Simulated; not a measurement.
Geometry relaxation, with input and output: GePb3O5 (part 1 of 3)

System: GePb3O5 (Cmm2, 9 atoms in the cell).
Method: DFT, r2SCAN+rVV10, plane waves, PAW, no spin polarisation.

The structure derives from a Materials Project entry. The geometry comes from this level: pbe-d3bj.

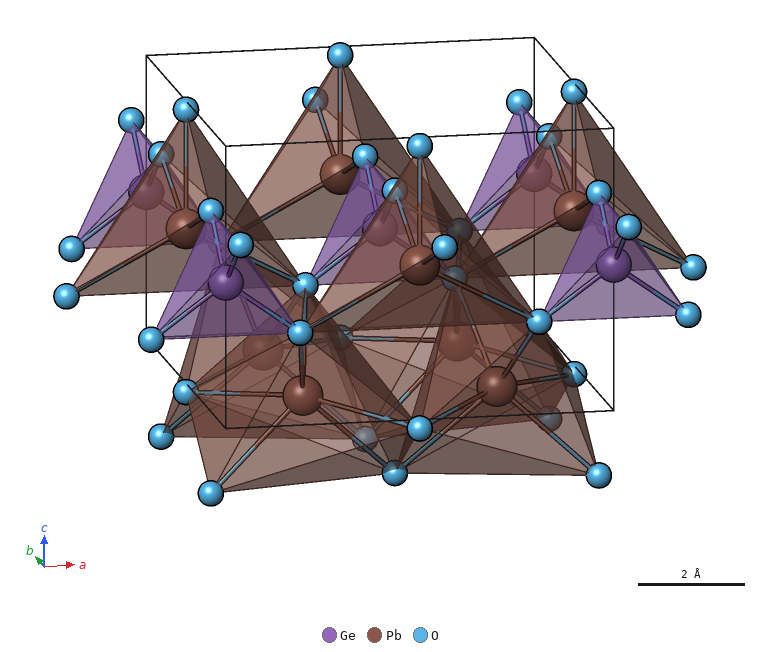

Figure 1. The structure as given in the input (polyhedral view of the cell 2 times as large as that of the calculation, set on its symmetry axes, seen slightly off an axis; polyhedra are completed across the faces of the cell). An atom can appear more than once, as a periodic image.

## Input file
```yaml
crystal:
  lattice:
    - [3.7431245035, -3.8121968434, 0.0]
    - [3.7431245035, 3.8121968434, 0.0]
    - [0.0, 0.0, 5.487535083]
  atoms:
    - { symbol: Ge, position: [0.0, 0.0, 0.4831326865] }
    - { symbol: Pb, position: [0.5, 0.5, 0.4530489476] }
    - { symbol: Pb, position: [0.5, 0.0, 0.9785713926] }
    - { symbol: Pb, position: [0.0, 0.5, 0.9785713926] }
    - { symbol: O, position: [0.8127022994, 0.1872977006, 0.2896240352] }
    - { symbol: O, position: [0.807886064, 0.807886064, 0.6729489427] }
    - { symbol: O, position: [0.192113936, 0.192113936, 0.6729489427] }
    - { symbol: O, position: [0.1872977006, 0.8127022994, 0.2896240352] }
    - { symbol: O, position: [0.5, 0.5, 0.0314486251] }
kpoints:
  mp_grid: { grid: [4, 4, 4] }
hamiltonian:
  xc: r2scan
  dispersion: rvv10
scf:
  occupations: { method: fermi_dirac, width: 0.02 }
relax:
  f_tol: 0.005
  cell: {}
output:
  write_density: true
  write_potential: true
  elf: true
  volumetric_format: npy
```

Hardware: 4 threads of Intel Xeon @ 2.50GHz (Skylake/Cascade Lake), 189 GiB of memory available, shared host.

Launch command:
```bash
dft run input.yaml --threads 4 --pin off --max-ram 6451MiB --backend cpu --events-out ev --progress --plain --runs-dir out
```

## Output
```
Engine: dft, x86_64-unknown-linux-gnu
Pseudopotentials: kind: paw
Pseudopotential: Ge, paw, valence charge 14, recommended cutoff 500 eV (meta_gga), Ge.paw
Pseudopotential: Pb, paw, valence charge 14, recommended cutoff 500 eV (meta_gga), Pb.paw
Pseudopotential: O, paw, valence charge 6, recommended cutoff 500 eV (meta_gga), O.paw
Functional definition: r2SCAN+rVV10
  parameter k0 = 0.174
  parameter k1 = 0.065
  parameter a1 = 4.9479
  exchange = r2scan_x(k0 = k0, k1 = k1, a1 = a1)
  correlation = r2scan_c + rvv10(11.95, 0.0093)
Crystal: 9 atoms, lattice volume = 156.609 Å³
Basis set: ecut = 500 eV, 3945 PW (Γ), exchange–correlation on 180×180×180 points (64 copies of the dense FFT grid, shifted against one another)
Bands: 52, of which v1, the nominal top of the filled ones, is band 43 counted from 1 (42 counted from 0)
Symmetry: 4 space group operations
Space group: Cmm2 (ITA 35), of the structure as read, at distance tolerance 5.4e-5 Å
k-points: 21 of 64 (time reversal used)
Non-local potential: Ge, projectors of the file, l = 0: 2, l = 1: 2, l = 2: 3, l = 3: 1
Non-local potential: Pb, projectors of the file, l = 0: 2, l = 1: 2, l = 2: 2, l = 3: 2
Non-local potential: O, projectors of the file, l = 0: 2, l = 1: 2, l = 2: 1
PAW form: soft (Blöchl's): semilocal exchange-correlation on the pseudo side does not see the compensation charge
rVV10 density: all electrons in the spheres
PAW frozen core: Ge, regenerated for the run's functional (the file was generated under x = pbe(κ = 0.804, μ = 0.2195149727645171), c = pbe(β = 0.06672455060314922))
PAW frozen core: Pb, regenerated for the run's functional (the file was generated under x = pbe(κ = 0.804, μ = 0.2195149727645171), c = pbe(β = 0.06672455060314922))
PAW frozen core: O, regenerated for the run's functional (the file was generated under x = pbe(κ = 0.804, μ = 0.2195149727645171), c = pbe(β = 0.06672455060314922))
PAW one-centre angular grid: Ge, 590 points (default); XC on 160 Gauss nodes
PAW one-centre angular grid: Pb, 590 points (default); XC on 160 Gauss nodes
PAW one-centre angular grid: O, 302 points (default); XC on 160 Gauss nodes
Initial density: superposition of atomic densities (neutral atoms: chi_scale 0, normalization atom), corrected by the library's trained network
Initial wavefunctions: pseudopotential atomic-orbital guess
Functional: x = r2scan, c = r2scan + rvv10(b = 11.95, C = 0.0093); τ floored in thin density (d = 2e-4 eV/Å³)
SCF iter   1: F=—  HF=-42894.926071 eV  |F-HF|=—  |Δ(HF+E_count)|=         —  Δρ=8.11e-3  dr2=9.26e-2  dr2_τ=2.32e-1  ethr=1.77e-3  ⟨swp⟩=6.9  Hψ=4742  notcnv=0
preconditioner: auto → Resta (q_TF=auto, 2.469 Å⁻¹)  ε∞=3.6  [insulator: Δε(μ)=2.075 eV  Ē_g=17.217 eV  σ=0.020 eV  W_gap=1.00  n_scr=32 (ndim 8)  ℏωp=27.5 eV  f_vac=0.049  D(μ)=0.00/eV (n_scr^D=0)  ε∞_Penn≈3.6]
SCF iter   2: F=—  HF=-42895.034601 eV  |F-HF|=—  |Δ(HF+E_count)|=   1.09e-1  Δρ=4.88e-3  dr2=2.27e-2  dr2_τ=4.00e-3  ethr=1.08e-4  ⟨swp⟩=3.0  Hψ=2378  notcnv=0  defer=70
SCF iter   3: F=—  HF=-42895.032199 eV  |F-HF|=—  |Δ(HF+E_count)|=   2.40e-3  Δρ=2.35e-3  dr2=6.57e-3  dr2_τ=8.03e-4  ethr=2.64e-5  ⟨swp⟩=2.0  Hψ=1855  notcnv=0  defer=70
SCF iter   4: F=—  HF=-42895.031619 eV  |F-HF|=—  |Δ(HF+E_count)|=   5.81e-4  Δρ=7.14e-4  dr2=4.53e-4  dr2_τ=5.78e-5  ethr=7.64e-6  ⟨swp⟩=2.0  Hψ=1422  notcnv=0  defer=70
SCF iter   5: F=—  HF=-42895.031692 eV  |F-HF|=—  |Δ(HF+E_count)|=   7.34e-5  Δρ=2.94e-4  dr2=1.55e-4  dr2_τ=1.72e-5  ethr=5.27e-7  ⟨swp⟩=2.0  Hψ=1925  notcnv=0  defer=70
SCF iter   6: F=—  HF=-42895.031671 eV  |F-HF|=—  |Δ(HF+E_count)|=   2.16e-5  Δρ=9.12e-5  dr2=8.67e-6  dr2_τ=7.72e-7  ethr=1.80e-7  ⟨swp⟩=2.0  Hψ=1925  notcnv=0  defer=70
SCF iter   7: F=—  HF=-42895.031594 eV  |F-HF|=—  |Δ(HF+E_count)|=   7.67e-5  Δρ=2.75e-5  dr2=8.29e-7  dr2_τ=9.48e-8  ethr=1.01e-8  ⟨swp⟩=2.0  Hψ=1925  notcnv=0  defer=70
SCF iter   8: F=—  HF=-42895.031594 eV  |F-HF|=—  |Δ(HF+E_count)|=   4.78e-7  Δρ=1.89e-5  dr2=5.30e-7  dr2_τ=6.35e-8  ethr=9.64e-10  ⟨swp⟩=2.0  Hψ=1925  notcnv=0  defer=70
SCF iter   9: F=-42895.031594 eV  HF=-42895.031594 eV  |F-HF|=1.59e-8  |Δ(HF+E_count)|=   6.38e-8  Δρ=4.72e-6  dr2=3.75e-8  dr2_τ=2.19e-9  ethr=1.16e-10  ⟨swp⟩=8.0  Hψ=7429  notcnv=0
SCF 1 converged in 9 iterations: F = -42895.031594 eV  dr2 = 3.75e-8
  greatest PAW one-centre occupation: 0.998 electrons in one spin orbital (limit 2), on the Ge atom at site 0 (counted from 0), in its partial waves of l = 2
relax step   1: F+E_penalty+E_count = -42895.03159439 eV  Δ(F+E_penalty+E_count) = +0.000e0 eV  max|allowed force component| = 3.843e-1 eV/Å  Δτ_max = 0.0000 Å  P = -3.008 GPa  Ω = 156.609 Å³  (9 SCF iters, dr2 threshold 1.00e-7 eV, accepted)
Crystal: 9 atoms, lattice volume = 148.842 Å³
Basis set: ecut = 500 eV, 3799 PW (Γ), exchange–correlation on 180×180×180 points (64 copies of the dense FFT grid, shifted against one another)
rVV10 density: all electrons in the spheres
Initial density: handed on by an earlier stage of this run
Initial wavefunctions: those handed on with the density
iter 1 solved again at ethr=2.45e-5 eV; its pass at ethr=3.10e-3 eV (dr2=2.11e-2 eV) is discarded
SCF iter   1: F=—  HF=-42894.865996 eV  |F-HF|=—  |Δ(HF+E_count)|=         —  Δρ=3.55e-3  dr2=1.92e-2  dr2_τ=1.53e-1  ethr=2.45e-5  ⟨swp⟩=3.4  Hψ=5493  notcnv=0
preconditioner: auto → Resta (q_TF=auto, 2.490 Å⁻¹)  ε∞=3.6  [insulator: Δε(μ)=2.031 eV  Ē_g=17.458 eV  σ=0.020 eV  W_gap=1.00  n_scr=32 (ndim 8)  ℏωp=28.2 eV  f_vac=0.026  D(μ)=0.00/eV (n_scr^D=0)  ε∞_Penn≈3.6]
SCF iter   2: F=—  HF=-42895.034968 eV  |F-HF|=—  |Δ(HF+E_count)|=   1.69e-1  Δρ=2.13e-3  dr2=7.26e-3  dr2_τ=2.57e-4  ethr=2.23e-5  ⟨swp⟩=3.9  Hψ=2357  notcnv=0
SCF iter   3: F=—  HF=-42895.035501 eV  |F-HF|=—  |Δ(HF+E_count)|=   5.33e-4  Δρ=2.06e-3  dr2=5.15e-3  dr2_τ=7.36e-4  ethr=8.44e-6  ⟨swp⟩=2.2  Hψ=2085  notcnv=0
SCF iter   4: F=—  HF=-42895.034296 eV  |F-HF|=—  |Δ(HF+E_count)|=   1.20e-3  Δρ=4.61e-4  dr2=3.18e-4  dr2_τ=1.18e-5  ethr=5.99e-6  ⟨swp⟩=2.1  Hψ=1757  notcnv=0
SCF iter   5: F=—  HF=-42895.034265 eV  |F-HF|=—  |Δ(HF+E_count)|=   3.11e-5  Δρ=4.75e-4  dr2=3.40e-4  dr2_τ=3.65e-5  ethr=3.69e-7  ⟨swp⟩=2.0  Hψ=1806  notcnv=0
SCF iter   6: F=—  HF=-42895.034203 eV  |F-HF|=—  |Δ(HF+E_count)|=   6.25e-5  Δρ=1.32e-4  dr2=2.54e-5  dr2_τ=2.15e-6  ethr=3.69e-7  ⟨swp⟩=2.0  Hψ=1806  notcnv=0
SCF iter   7: F=—  HF=-42895.034200 eV  |F-HF|=—  |Δ(HF+E_count)|=   2.80e-6  Δρ=4.73e-5  dr2=3.28e-6  dr2_τ=1.49e-7  ethr=2.95e-8  ⟨swp⟩=2.0  Hψ=2003  notcnv=0
SCF iter   8: F=-42895.034199 eV  HF=-42895.034200 eV  |F-HF|=9.63e-8  |Δ(HF+E_count)|=   3.77e-7  Δρ=1.27e-5  dr2=2.30e-7  dr2_τ=1.98e-8  ethr=1.05e-9  ⟨swp⟩=10.4  Hψ=7880  notcnv=0
SCF 2 converged in 8 iterations: F = -42895.034199 eV  dr2 = 2.30e-7
relax step   2: F+E_penalty+E_count = -42895.03419945 eV  Δ(F+E_penalty+E_count) = -2.605e-3 eV  max|allowed force component| = 4.245e-1 eV/Å  Δτ_max = 0.0178 Å  P = +1.827 GPa  Ω = 148.842 Å³  energy of the carried Pulay correction = +2.358e-3 eV  (8 SCF iters, dr2 threshold 9.00e-7 eV, accepted)
Crystal: 9 atoms, lattice volume = 152.708 Å³
Basis set: ecut = 500 eV, 3871 PW (Γ), exchange–correlation on 180×180×180 points (64 copies of the dense FFT grid, shifted against one another)
rVV10 density: all electrons in the spheres
iter 1 solved again at ethr=1.72e-5 eV; its pass at ethr=3.10e-3 eV (dr2=1.48e-2 eV) is discarded
SCF iter   1: F=—  HF=-42895.005560 eV  |F-HF|=—  |Δ(HF+E_count)|=         —  Δρ=3.20e-3  dr2=1.44e-2  dr2_τ=1.19e-1  ethr=1.72e-5  ⟨swp⟩=3.3  Hψ=5299  notcnv=0  defer=2
preconditioner: auto → Resta (q_TF=auto, 2.479 Å⁻¹)  ε∞=3.6  [insulator: Δε(μ)=1.956 eV  Ē_g=17.267 eV  σ=0.020 eV  W_gap=1.00  n_scr=32 (ndim 8)  ℏωp=27.9 eV  f_vac=0.046  D(μ)=0.00/eV (n_scr^D=0)  ε∞_Penn≈3.6]
SCF iter   2: F=—  HF=-42895.077537 eV  |F-HF|=—  |Δ(HF+E_count)|=   7.20e-2  Δρ=1.78e-3  dr2=4.12e-3  dr2_τ=5.27e-4  ethr=1.67e-5  ⟨swp⟩=3.7  Hψ=2295  notcnv=0  defer=1
SCF iter   3: F=—  HF=-42895.077006 eV  |F-HF|=—  |Δ(HF+E_count)|=   5.31e-4  Δρ=8.14e-4  dr2=8.20e-4  dr2_τ=8.55e-5  ethr=4.79e-6  ⟨swp⟩=2.0  Hψ=2016  notcnv=0  defer=1
SCF iter   4: F=—  HF=-42895.076890 eV  |F-HF|=—  |Δ(HF+E_count)|=   1.16e-4  Δρ=2.72e-4  dr2=9.17e-5  dr2_τ=5.92e-6  ethr=9.54e-7  ⟨swp⟩=2.0  Hψ=1451  notcnv=0  defer=1
SCF iter   5: F=—  HF=-42895.076893 eV  |F-HF|=—  |Δ(HF+E_count)|=   2.69e-6  Δρ=1.74e-4  dr2=4.92e-5  dr2_τ=5.77e-6  ethr=1.07e-7  ⟨swp⟩=2.0  Hψ=1841  notcnv=0  defer=1
SCF iter   6: F=—  HF=-42895.076885 eV  |F-HF|=—  |Δ(HF+E_count)|=   7.33e-6  Δρ=5.98e-5  dr2=4.44e-6  dr2_τ=5.03e-7  ethr=5.72e-8  ⟨swp⟩=2.0  Hψ=1801  notcnv=0  defer=1
SCF iter   7: F=-42895.076885 eV  HF=-42895.076885 eV  |F-HF|=2.19e-7  |Δ(HF+E_count)|=   1.31e-7  Δρ=1.85e-5  dr2=3.89e-7  dr2_τ=4.45e-8  ethr=1.05e-9  ⟨swp⟩=10.2  Hψ=7871  notcnv=0
SCF 3 converged in 7 iterations: F = -42895.076885 eV  dr2 = 3.89e-7
relax step   3: F+E_penalty+E_count = -42895.07688524 eV  Δ(F+E_penalty+E_count) = -4.269e-2 eV  max|allowed force component| = 8.841e-2 eV/Å  Δτ_max = 0.0269 Å  P = -0.206 GPa  Ω = 152.708 Å³  energy of the carried Pulay correction = +1.170e-3 eV  (7 SCF iters, dr2 threshold 9.00e-7 eV, accepted)
Crystal: 9 atoms, lattice volume = 152.664 Å³
rVV10 density: all electrons in the spheres
iter 1 solved again at ethr=2.32e-6 eV; its pass at ethr=3.10e-3 eV (dr2=2.00e-3 eV) is discarded
SCF iter   1: F=—  HF=-42895.069494 eV  |F-HF|=—  |Δ(HF+E_count)|=         —  Δρ=1.57e-3  dr2=2.00e-3  dr2_τ=2.64e-2  ethr=2.32e-6  ⟨swp⟩=3.6  Hψ=4994  notcnv=0  defer=1
preconditioner: auto → Resta (q_TF=auto, 2.479 Å⁻¹)  ε∞=3.6  [insulator: Δε(μ)=2.002 eV  Ē_g=17.286 eV  σ=0.020 eV  W_gap=1.00  n_scr=32 (ndim 8)  ℏωp=27.9 eV  f_vac=0.041  D(μ)=0.00/eV (n_scr^D=0)  ε∞_Penn≈3.6]
SCF iter   2: F=—  HF=-42895.076875 eV  |F-HF|=—  |Δ(HF+E_count)|=   7.38e-3  Δρ=7.09e-4  dr2=4.81e-4  dr2_τ=4.88e-5  ethr=2.32e-6  ⟨swp⟩=2.4  Hψ=2154  notcnv=0  defer=5
SCF iter   3: F=—  HF=-42895.076776 eV  |F-HF|=—  |Δ(HF+E_count)|=   9.96e-5  Δρ=3.80e-4  dr2=1.09e-4  dr2_τ=1.29e-5  ethr=5.59e-7  ⟨swp⟩=2.0  Hψ=1316  notcnv=0  defer=5
SCF iter   4: F=—  HF=-42895.076795 eV  |F-HF|=—  |Δ(HF+E_count)|=   1.86e-5  Δρ=2.21e-4  dr2=4.77e-5  dr2_τ=5.96e-6  ethr=1.27e-7  ⟨swp⟩=2.0  Hψ=1730  notcnv=0  defer=5
SCF iter   5: F=—  HF=-42895.076798 eV  |F-HF|=—  |Δ(HF+E_count)|=   3.09e-6  Δρ=6.38e-5  dr2=4.43e-6  dr2_τ=2.18e-7  ethr=5.55e-8  ⟨swp⟩=2.1  Hψ=1452  notcnv=0  defer=5
SCF iter   6: F=—  HF=-42895.076799 eV  |F-HF|=—  |Δ(HF+E_count)|=   1.37e-6  Δρ=2.85e-5  dr2=1.07e-6  dr2_τ=9.99e-8  ethr=5.15e-9  ⟨swp⟩=2.0  Hψ=1782  notcnv=0  defer=5
SCF iter   7: F=-42895.076799 eV  HF=-42895.076799 eV  |F-HF|=1.92e-8  |Δ(HF+E_count)|=   4.38e-8  Δρ=8.05e-6  dr2=1.11e-7  dr2_τ=5.77e-9  ethr=5.68e-10  ⟨swp⟩=9.7  Hψ=7284  notcnv=0
SCF 4 converged in 7 iterations: F = -42895.076799 eV  dr2 = 1.11e-7
relax step   4: F+E_penalty+E_count = -42895.07679892 eV  Δ(F+E_penalty+E_count) = +8.632e-5 eV  max|allowed force component| = 6.843e-2 eV/Å  Δτ_max = 0.0181 Å  P = -0.049 GPa  Ω = 152.664 Å³  energy of the carried Pulay correction = +1.183e-3 eV  (7 SCF iters, dr2 threshold 4.89e-7 eV, rejected (line search))
Crystal: 9 atoms, lattice volume = 152.621 Å³
rVV10 density: all electrons in the spheres
iter 1 solved again at ethr=1.15e-6 eV; its pass at ethr=3.10e-3 eV (dr2=9.87e-4 eV) is discarded
```

Timing: the r2SCAN+rVV10 relaxation behind this (9 atoms in its input) took 3.6 min (wall time) on 4 threads of Intel Xeon at 2.5 GHz (Skylake/Cascade Lake). The machine was shared with other jobs. The program was a development build.
